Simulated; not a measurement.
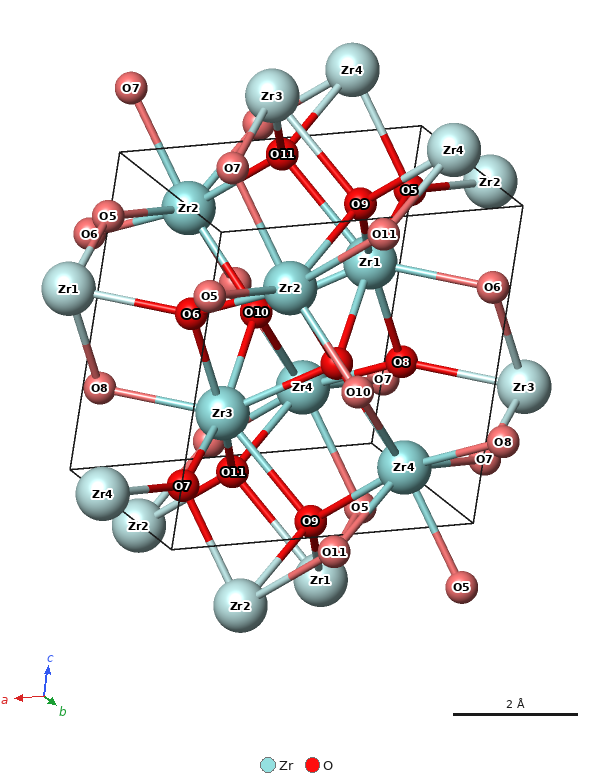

The structure of the first run (ball-and-stick view of the cell of the calculation, seen at an oblique angle; neighbours outside the cell are drawn fainter; atoms are numbered from 1 in the order of the input). Near neighbours in the crystal (not all of them lie inside the picture): Zr has 7 O at 2.05 to 2.27 Å; O has 3 Zr at 2.05 to 2.16 Å; O has 4 Zr at 2.15 to 2.27 Å.

**What a change does: geometry relaxation on ZrO₂**

System: ZrO₂ (P2₁/c, 12 atoms in the cell).
Method of the first run: Kohn-Sham DFT of a periodic cell, RPBE with D4, built-in PAW, no spin polarisation.

The structure derives from an entry of the Crystallography Open Database. Text and figures count atoms from 1; the logs count them from 0 in places.

### The input, the first run
```yaml
crystal:
  lattice:
    - [5.1487, 0.0, 0.0]
    - [0.0, 5.2023, 0.0]
    - [-0.8477618041, 0.0, 5.2551587544]
  atoms:
    - { symbol: Zr, position: [0.2762, 0.4603, 0.709] }
    - { symbol: Zr, position: [0.7238, 0.9603, 0.791] }
    - { symbol: Zr, position: [0.7238, 0.5397, 0.291] }
    - { symbol: Zr, position: [0.2762, 0.0397, 0.209] }
    - { symbol: O, position: [0.0694, 0.1685, 0.8463] }
    - { symbol: O, position: [0.9306, 0.6685, 0.6537] }
    - { symbol: O, position: [0.9306, 0.8315, 0.1537] }
    - { symbol: O, position: [0.0694, 0.3315, 0.3463] }
    - { symbol: O, position: [0.449, 0.7441, 0.9792] }
    - { symbol: O, position: [0.551, 0.2441, 0.5208] }
    - { symbol: O, position: [0.551, 0.2559, 0.0208] }
    - { symbol: O, position: [0.449, 0.7559, 0.4792] }
hamiltonian:
  xc: rpbe
  pseudopotentials: { kind: paw }
  dispersion: d4
kpoints:
  mp_grid: { grid: [5, 5, 5] }
scf:
  occupations: { method: fermi_dirac, width: 0.05 }
output:
  forces: true
  stress: true
relax:
  f_tol: 0.01
  max_steps: 40
  cell: { stress_tol: 0.05 }
```

Command:
```bash
dft run input.yaml --threads 2 --pin off --max-ram 5120MiB --backend cpu --events-out ev --progress --plain --runs-dir out
```

Hardware: 2 threads of Arm Neoverse V1, 24 GiB of memory available, shared host.

### Output, shortened to warnings, some set-up lines, iterations and results (the first run)
```
Basis set: ecut = 420 eV, 2755 PW (Γ), exchange–correlation on 72×72×72 points (8 copies of the dense FFT grid, shifted against one another)
Symmetry: 4 space group operations
k-points: 39 of 125
Initial density: superposition of atomic densities (neutral atoms: chi_scale 0, normalization atom), corrected by the library's trained network
[...]
SCF iter   1: F=—  HF=-21341.801050 eV  |F-HF|=—  |Δ(HF+E_count)|=         —  Δρ=4.46e-3  dr2=1.39e-2  ethr=1.77e-3  ⟨swp⟩=5.1  Hψ=8973  notcnv=0  defer=11
SCF iter   2: F=—  HF=-21341.802090 eV  |F-HF|=—  |Δ(HF+E_count)|=   1.04e-3  Δρ=2.45e-3  dr2=2.97e-3  ethr=1.45e-5  ⟨swp⟩=2.0  Hψ=4554  notcnv=0  defer=19
SCF iter   3: F=—  HF=-21341.803694 eV  |F-HF|=—  |Δ(HF+E_count)|=   1.60e-3  Δρ=9.95e-4  dr2=1.04e-3  ethr=3.09e-6  ⟨swp⟩=2.0  Hψ=3033  notcnv=0  defer=19
SCF iter   4: F=—  HF=-21341.803969 eV  |F-HF|=—  |Δ(HF+E_count)|=   2.75e-4  Δρ=1.71e-4  dr2=4.07e-5  ethr=1.09e-6  ⟨swp⟩=2.0  Hψ=3198  notcnv=0  defer=19
SCF iter   5: F=—  HF=-21341.803996 eV  |F-HF|=—  |Δ(HF+E_count)|=   2.68e-5  Δρ=1.29e-4  dr2=1.96e-5  ethr=4.24e-8  ⟨swp⟩=2.0  Hψ=3354  notcnv=0  defer=19
[... 76 lines ...]
SCF iter   2: F=—  HF=-21341.822635 eV  |F-HF|=—  |Δ(HF+E_count)|=   9.36e-5  Δρ=5.96e-6  dr2=3.56e-9  ethr=1.83e-11  ⟨swp⟩=2.6  Hψ=4314  notcnv=0
SCF iter   3: F=—  HF=-21341.822636 eV  |F-HF|=—  |Δ(HF+E_count)|=   5.19e-7  Δρ=1.67e-6  dr2=4.03e-10  ethr=3.71e-12  ⟨swp⟩=2.0  Hψ=3588  notcnv=0
SCF iter   4: F=-21341.822636 eV  HF=-21341.822636 eV  |F-HF|=1.20e-10  |Δ(HF+E_count)|=   3.93e-8  Δρ=2.34e-7  dr2=5.84e-11  ethr=1.00e-12  ⟨swp⟩=4.1  Hψ=8113  notcnv=0
SCF 11 converged in 4 iterations: F = -21341.822636 eV  dr2 = 5.84e-11
relax step  11: F+E_penalty+E_count = -21341.82263597 eV  Δ(F+E_penalty+E_count) = +2.763e-4 eV  max|allowed force component| = 2.134e-4 eV/Å  Δτ_max = 0.0000 Å  P = -0.004 …
basis re-selected at this cell: Δ(F+E_penalty+E_count) = +2.763e-4 eV, ΔP = -0.002 GPa vs the last step (what re-selecting the basis moved, of the pressure what is left beyond the Pulay correction that the steps carried, after the strain that the cell walked since its last selection, with what the …
SCF converged after 4 iterations
Free energy (F): -21341.822636 eV
Harris-Foulkes:  -21341.822636 eV  (|F-HF|=1.20e-10)
Internal energy: -21341.822636 eV  (E = F + TS)
E sigma→0 (E₀):  -21341.822636 eV
Fermi energy:    12.468813 eV
--- Per-component energies (eV) ---
  E_band       = -354.539510
  E_kinetic    = 2754.274981
  E_local      = -5061.183837  (includes V_loc(G=0)·N_el)
  E_nonlocal   = 675.281826
  E_hartree    = 1701.084556
  E_xc         = -1251.854343
  E_vxc        = -1532.424158  (∫ρ·V_xc dr)
  E_paw        = -13112.592392  (= ΣΔE_a)
  E_vpaw       = -592.676863  (= ΣTr[D̂ρ^β])
  E_aug_tail   = 0.019760  (compensation charges beyond the density's cutoff)
  E_ewald      = -7041.394100
  E_disp       = -4.981367  (pairwise vdW)
  E_core_change = -0.477720  (= ΣΔE_core)
  E_smearing   = -0.000000  (= −TS)
  E_closure    = -0.000000  (closes the sum)
  Σ components = -21341.822636   (vs F -21341.822636, Δ=0.00e0)
--- Forces (eV/Å), atoms counted from 1 ---
  atom   1  Zr     0.00016485     0.00005788    -0.00002349
  atom   2  Zr    -0.00016485     0.00005788     0.00002349
  atom   3  Zr    -0.00016485    -0.00005788     0.00002349
  atom   4  Zr     0.00016485    -0.00005788    -0.00002349
  atom   5  O     -0.00014210    -0.00009024     0.00021339
  atom   6  O      0.00014210    -0.00009024    -0.00021339
  atom   7  O      0.00014210     0.00009024    -0.00021339
  atom   8  O     -0.00014210     0.00009024     0.00021339
  atom   9  O     -0.00007848    -0.00011875    -0.00012184
  atom  10  O      0.00007848    -0.00011875     0.00012184
  atom  11  O      0.00007848     0.00011875     0.00012184
  atom  12  O     -0.00007848     0.00011875    -0.00012184
  max |Σ_I F_I| component: 2.17e-19 eV/Å
--- Stress (GPa, compression-positive) ---
       -0.005084       0.000000       0.003327
        0.000000       0.002902       0.000000
        0.003327       0.000000      -0.009870
  P = ⅓ Tr σ = -0.0040 GPa (-0.040 kbar)
--- Relaxed structure (9 steps of the walk, 8 accepted, 2 SCFs on fresh bases) ---
[...]
```

The input of the second run differs as follows (lines with − go, lines with + come):
```diff
-  xc: rpbe
+  xc: pbe
```

Predict how the results change.

The total energies belong to different methods, so their difference says nothing on which is more stable or more accurate. The volume per atom goes from 11.75 to 11.81 Å³. The functional changes from RPBE to PBE. The SCF takes 47 iterations over all geometry steps against 64.

### Output, shortened to warnings, some set-up lines, iterations and results (the second run)
```
Basis set: ecut = 420 eV, 2755 PW (Γ), exchange–correlation on 72×72×72 points (8 copies of the dense FFT grid, shifted against one another)
Symmetry: 4 space group operations
k-points: 39 of 125
Initial density: superposition of atomic densities (neutral atoms: chi_scale 0, normalization atom), corrected by the library's trained network
[...]
SCF iter   1: F=—  HF=-21298.470601 eV  |F-HF|=—  |Δ(HF+E_count)|=         —  Δρ=3.53e-3  dr2=5.85e-3  ethr=1.77e-3  ⟨swp⟩=5.1  Hψ=8966  notcnv=0  defer=12
SCF iter   2: F=—  HF=-21298.471171 eV  |F-HF|=—  |Δ(HF+E_count)|=   5.70e-4  Δρ=1.83e-3  dr2=1.18e-3  ethr=6.09e-6  ⟨swp⟩=2.0  Hψ=4558  notcnv=0  defer=22
SCF iter   3: F=—  HF=-21298.472121 eV  |F-HF|=—  |Δ(HF+E_count)|=   9.49e-4  Δρ=7.47e-4  dr2=3.17e-4  ethr=1.23e-6  ⟨swp⟩=2.0  Hψ=3132  notcnv=0  defer=22
SCF iter   4: F=—  HF=-21298.472367 eV  |F-HF|=—  |Δ(HF+E_count)|=   2.46e-4  Δρ=9.39e-5  dr2=7.11e-6  ethr=3.31e-7  ⟨swp⟩=2.0  Hψ=3345  notcnv=0  defer=22
SCF iter   5: F=—  HF=-21298.472335 eV  |F-HF|=—  |Δ(HF+E_count)|=   3.16e-5  Δρ=5.39e-5  dr2=3.26e-6  ethr=7.41e-9  ⟨swp⟩=2.0  Hψ=3822  notcnv=0  defer=22
[... 55 lines ...]
SCF iter   3: F=—  HF=-21298.486334 eV  |F-HF|=—  |Δ(HF+E_count)|=   3.84e-9  Δρ=1.22e-6  dr2=1.55e-9  ethr=5.37e-12  ⟨swp⟩=2.0  Hψ=3192  notcnv=0
SCF iter   4: F=—  HF=-21298.486334 eV  |F-HF|=—  |Δ(HF+E_count)|=   1.72e-9  Δρ=5.18e-7  dr2=2.04e-10  ethr=1.61e-12  ⟨swp⟩=2.0  Hψ=3516  notcnv=0
SCF iter   5: F=-21298.486334 eV  HF=-21298.486334 eV  |F-HF|=2.91e-11  |Δ(HF+E_count)|=  8.73e-11  Δρ=2.41e-7  dr2=3.23e-11  ethr=1.00e-12  ⟨swp⟩=4.0  Hψ=7152  notcnv=0
SCF 9 converged in 5 iterations: F = -21298.486334 eV  dr2 = 3.23e-11
relax step   9: F+E_penalty+E_count = -21298.48633398 eV  Δ(F+E_penalty+E_count) = -8.817e-5 eV  max|allowed force component| = 5.553e-4 eV/Å  Δτ_max = 0.0000 Å  P = +0.003 …
basis re-selected at this cell: Δ(F+E_penalty+E_count) = -8.817e-5 eV, ΔP = +0.001 GPa vs the last step (what re-selecting the basis moved, of the pressure what is left beyond the Pulay correction that the steps carried, after the strain that the cell walked since its last selection, with what the …
SCF converged after 5 iterations
Free energy (F): -21298.486334 eV
Harris-Foulkes:  -21298.486334 eV  (|F-HF|=2.91e-11)
Internal energy: -21298.486334 eV  (E = F + TS)
E sigma→0 (E₀):  -21298.486334 eV
Fermi energy:    12.243013 eV
--- Per-component energies (eV) ---
  E_band       = -372.582783
  E_kinetic    = 2749.441651
  E_local      = -5101.683103  (includes V_loc(G=0)·N_el)
  E_nonlocal   = 685.681308
  E_hartree    = 1712.052881
  E_xc         = -1246.863942
  E_vxc        = -1529.854728  (∫ρ·V_xc dr)
  E_paw        = -13075.777148  (= ΣΔE_a)
  E_vpaw       = -600.293662  (= ΣTr[D̂ρ^β])
  E_aug_tail   = 0.019920  (compensation charges beyond the density's cutoff)
  E_ewald      = -7018.981583
  E_disp       = -2.376317  (pairwise vdW)
  E_smearing   = -0.000000  (= −TS)
  E_closure    = 0.000000  (closes the sum)
  Σ components = -21298.486334   (vs F -21298.486334, Δ=0.00e0)
--- Forces (eV/Å), atoms counted from 1 ---
  atom   1  Zr     0.00055526     0.00003174     0.00041180
  atom   2  Zr    -0.00055526     0.00003174    -0.00041180
  atom   3  Zr    -0.00055526    -0.00003174    -0.00041180
  atom   4  Zr     0.00055526    -0.00003174     0.00041180
  atom   5  O     -0.00012543     0.00019784    -0.00007964
  atom   6  O      0.00012543     0.00019784     0.00007964
  atom   7  O      0.00012543    -0.00019784     0.00007964
  atom   8  O     -0.00012543    -0.00019784    -0.00007964
  atom   9  O     -0.00007304    -0.00010836    -0.00015773
  atom  10  O      0.00007304    -0.00010836     0.00015773
  atom  11  O      0.00007304     0.00010836     0.00015773
  atom  12  O     -0.00007304     0.00010836    -0.00015773
  max |Σ_I F_I| component: 2.17e-19 eV/Å
--- Stress (GPa, compression-positive) ---
        0.006036       0.000000      -0.001697
        0.000000       0.002242       0.000000
       -0.001697       0.000000       0.001800
  P = ⅓ Tr σ = 0.0034 GPa (0.034 kbar)
--- Relaxed structure (7 steps of the walk, 7 accepted, 2 SCFs on fresh bases) ---
[...]
```

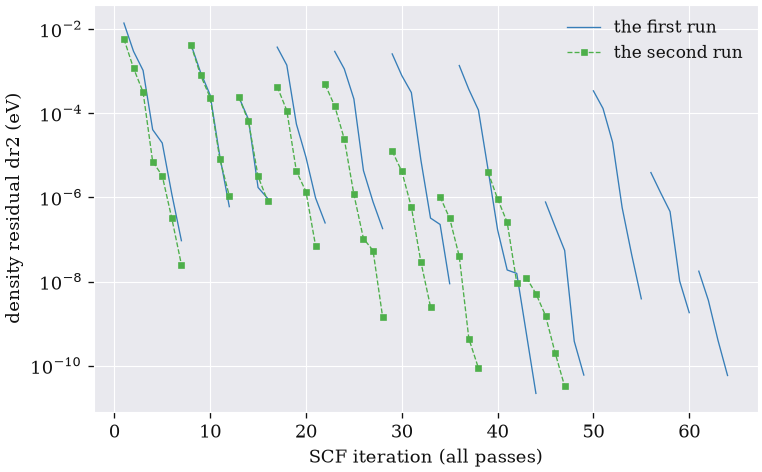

Convergence of the two runs: density residual dr2 against the SCF iteration. A break in a curve parts two SCF passes. The first run takes 64 iterations in all, and the second run takes 47.

### The two runs side by side

| quantity | the first run | the second run |
| --- | --- | --- |
| outcome | converged | converged |
| free energy per atom (eV) | −1778.4852 | −1774.8739 |
| pressure (GPa) | 0.00 | 0.00 |
| volume per atom (Å³) | 11.75 | 11.81 |
| largest force (eV/Å) | 0.000 | 0.001 |
| SCF iterations | 64 | 47 |
| irreducible k-points | 39 | 39 |
| wall time (shared host) | 1.8 min | 84 s |

For the first run: Points of doubt noted for this run: forces on files of another functional.
